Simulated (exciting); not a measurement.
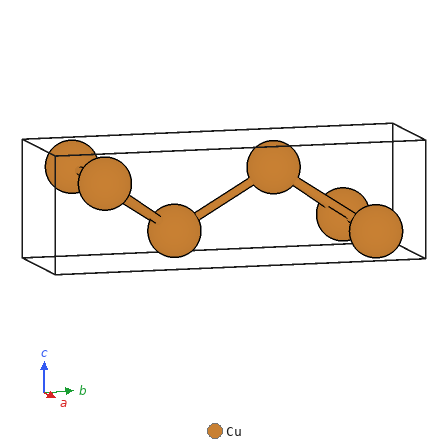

System: Cu, space group Cmcm (No. 63). The picture shows the conventional cell.

Starting cell:
```
CELL_PARAMETERS angstrom
1.21846 -3.97638 0.00000
1.21846 3.97638 0.00000
0.00000 0.00000 2.47550
ATOMIC_POSITIONS crystal
Cu 0.86613 0.13387 0.75000
Cu 0.13387 0.86613 0.25000
```

How it was computed, with exciting sodium: all-electron LAPW DFT, no spin polarisation; energies at scaled volumes of the given cell, shape and fractions fixed, counted from the fit's minimum, third-order Birch-Murnaghan fit. Level: PBEsol.

- k mesh: 11×11×11
- occupations: Fermi–Dirac
- smearing width: 0.05 eV
- potentials: all electron LAPW+lo, shipped species files
- program settings: rgkmax 9

Predict the energy against volume. The volume takes the values 11.27, 11.51, 11.75, 11.99, 12.23, 12.47, 12.71 Å³/atom.

A third-order Birch–Murnaghan fit gives V0 = 11.88 Å³/atom, B0 = 154 GPa and B′ = 5.8. The energy is 16.55 meV/atom at volume 11.27 Å³/atom and 24.35 meV/atom at 12.71 Å³/atom; the lowest computed point is at volume 11.99 Å³/atom (0.59 meV/atom), in a single well.

```json
{"volume (Å³/atom)": "11.27", "energy (meV/atom)": "16.55"}
{"volume (Å³/atom)": "11.51", "energy (meV/atom)": "5.64"}
{"volume (Å³/atom)": "11.75", "energy (meV/atom)": "0.64"}
{"volume (Å³/atom)": "11.99", "energy (meV/atom)": "0.59"}
{"volume (Å³/atom)": "12.23", "energy (meV/atom)": "4.87"}
{"volume (Å³/atom)": "12.47", "energy (meV/atom)": "12.80"}
{"volume (Å³/atom)": "12.71", "energy (meV/atom)": "24.35"}
```

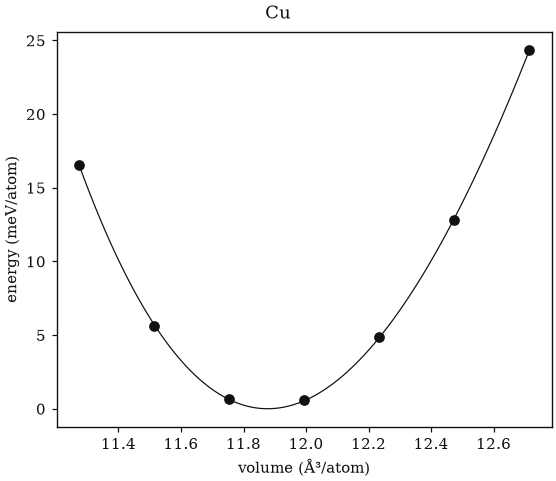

Caveats: the atomic fractions, and in a volume scan the shape, are frozen while scaling, which makes layered, chain and framework solids too stiff.

Cost: 7 of the runs behind this (PBEsol equation of state; inputs of 2 atoms) took 7.5 to 9.3 min of wall time each (median 8.3 min), on one thread of Arm Neoverse V1. Launch command: `OMP_NUM_THREADS=1 exciting_smp`. The hosts were shared, so the times are rough.
